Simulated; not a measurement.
System: SrTiO₃, space group Pm-3m (No. 221).

Structure:
```
CELL_PARAMETERS angstrom
3.94713 0.00000 0.00000
0.00000 3.94713 0.00000
0.00000 0.00000 3.94713
ATOMIC_POSITIONS crystal
Sr 0.00000 0.00000 0.00000
Ti 0.50000 0.50000 0.50000
O 0.50000 0.00000 0.50000
O 0.50000 0.50000 0.00000
O 0.00000 0.50000 0.50000
```

Input of one of the runs behind the figure:
```
crystal:
  lattice:
    - [3.9471298222, 0.0, 0.0]
    - [0.0, 3.9471298222, 0.0]
    - [0.0, 0.0, 3.9471298222]
  atoms:
    - { symbol: Sr, position: [0.0, 0.0, 0.0] }
    - { symbol: Ti, position: [0.5, 0.5, 0.5] }
    - { symbol: O, position: [0.5, 0.0, 0.5] }
    - { symbol: O, position: [0.5, 0.5, 0.0] }
    - { symbol: O, position: [0.0, 0.5, 0.5] }
basis:
  ecutwfc: 420
kpoints:
  mp_grid: { grid: [8, 8, 8] }
hamiltonian:
  xc: pbe
  hubbard: { sites: [{ species: Ti, l: d, u_eff: 4.0 }] }
scf:
  occupations: { method: gaussian, width: 0.02 }
output:
  forces: true
  stress: true
  eigenvalues: true
```

Command:
```bash
dft run input.yaml --threads 1 --pin off --max-ram 2560MiB --backend cpu --events-out ev --progress --plain --runs-dir out
```

How it was computed, with an electronic-structure code: energy, stress and cell of a relaxed crystal along a series of strains, atoms and what the cell freedom names relaxed within the symmetry; plane waves with PAW datasets, Γ-centred k mesh; energies extrapolated to zero smearing. Level: PBE+U, no spin polarisation. Hubbard U_eff: Ti d 4 eV.

```json
{"setting": "wave cutoff", "value": "420 eV"}
{"setting": "k mesh", "value": "8×8×8"}
{"setting": "occupations", "value": "Gaussian"}
{"setting": "smearing width", "value": "0.02 eV"}
{"setting": "strain kind", "value": "stretch along c with a and b held"}
{"setting": "cell freedom", "value": "cell held, only c stretched"}
```

What does the calculation give for the energy change against strain? The strain takes the values −4.5, −3.0, −1.5, 0.0, 1.5, 3.0, 4.5 %.

The energy rises on both sides of the starting structure, which is therefore the lowest of these points. The energy change is 28.23 meV/atom at strain −4.5 % and 20.37 meV/atom at 4.5 %; the lowest computed point is at strain 0.0 % (0.00 meV/atom).

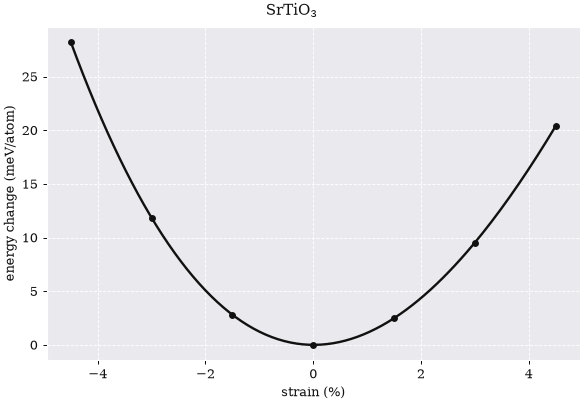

Run times: 7 timed runs behind this (PBE+U single point; inputs of 5 atoms) needed 5.1 to 11 s of wall time each (median 9.5 s), on one thread of Arm Neoverse V2. The hosts were shared with other jobs. The program was a development build.
